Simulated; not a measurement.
```xyz
6
Lattice="5.2941 0.0000 0.0000 -2.6471 4.5848 0.0000 0.0000 0.0000 8.6283" Properties=species:S:1:pos:R:3 pbc="T T T"
Ba    0.0000    0.0000    2.1571
Ba    0.0000    0.0000    6.4713
Tl    0.0000    3.0566    3.9149
Tl    2.6471    1.5283    8.2291
Tl    2.6471    1.5283    4.7134
Tl    0.0000    3.0566    0.3992
```

Space group P6_3/mmc. The cell comes from a database of computed structures, not from a measurement.

Theory: DFT PBE, scalar-relativistic, plane waves, PAW.

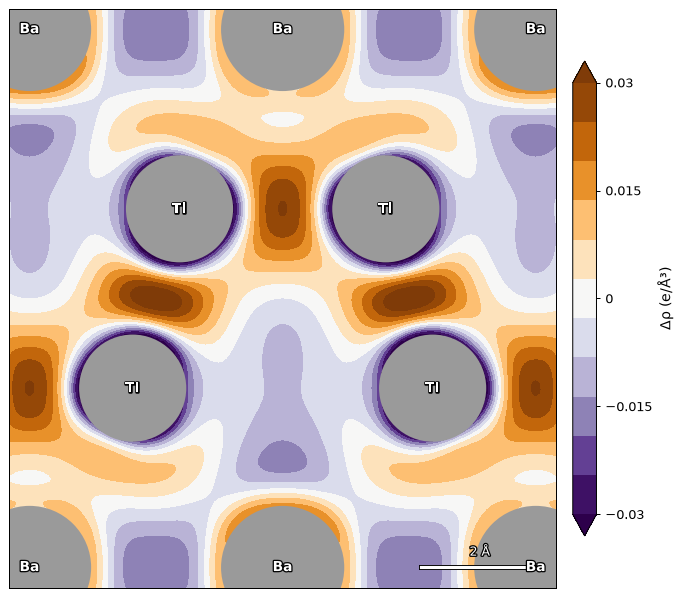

BaTl2. Bonding charge density, ρ(crystal) − Σ ρ(neutral atoms): a map on the (110) plane of the conventional cell, with grey discs over the atomic cores. Cores are masked to 1.0 Å (Ba) and 0.9 Å (Tl).

Core electrons are frozen (PAW), so the fields are smoothed inside the atomic spheres.

Q: Describe the bonding charge.

A: Tl–Tl (3.16 Å): Δρ is +0.04 e/Å³ at the midpoint.
- Ba–Tl (3.53 Å): Δρ is +0.006 e/Å³ at the midpoint.
- Over the whole cell, outside the masked cores, the largest gain, 0.04 e/Å³, lies 1.6 Å from a thallium nucleus, and the largest loss lies at the edge of the masked core of Tl.
- In all about 0.18 e an atom is rearranged against the free atoms.

Q: Metal or insulator at this level?

A: It is a metal at this level of theory.

The run took 40 s on 2 threads of Arm Neoverse N1 (shared host), peak memory 0.59 GiB.
